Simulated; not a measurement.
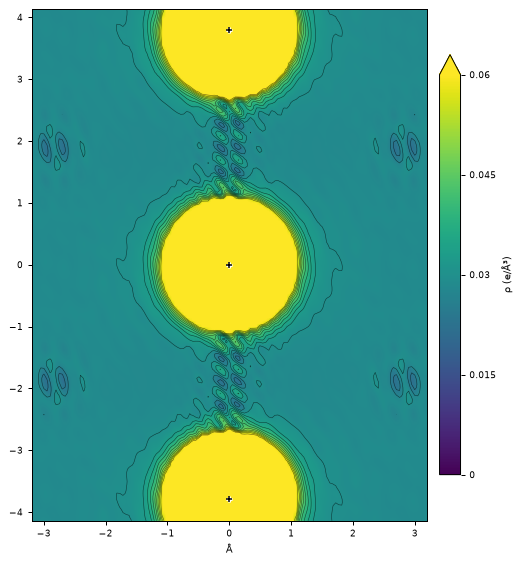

The valence charge density (pseudo) on a plane through atoms (crosses mark nuclei in the plane).

These are results of DFT PBE, scalar-relativistic, plane waves, PAW, not measurements.

Candidates:
A. Na, a = 4.24 Å, b = 5.69 Å, c = 6.29 Å, α = 90.00°, β = 90.00°, γ = 90.00°. Space group Fmmm; changed on purpose from its base cell (strain -0.1000 x Voigt [0, 0, 0, 0, 1, 0], atoms carried along); computed without spin polarisation.
B. Al8In8Sb15Te (cell charge +1, with a compensating background) (cell with a defect), a = 11.12 Å, b = 11.12 Å, c = 11.12 Å, α = 109.37°, β = 109.52°, γ = 109.52°. 
C. Al7CrIn8Sb16 (cell charge +1, with a compensating background) (cell with a defect), a = 11.12 Å, b = 11.12 Å, c = 11.12 Å, α = 109.37°, β = 109.52°, γ = 109.52°. Spin-polarised.

Q: Which system is this?

A: Candidate A: Na on the (101) plane of the conventional cell, which holds Na. Na–Na (3.79 Å): ρ at the midpoint is about 0.03 e/Å³.

Wall times: PBE single point, 8.4 s on one thread; PBE relaxation (2 runs, 32 atoms), 72 to 91 s each on 4 threads. They ran on virtual AMD Turin (Zen 5). Each time covers all that its run computed. The hosts were shared, and the program was a development build.
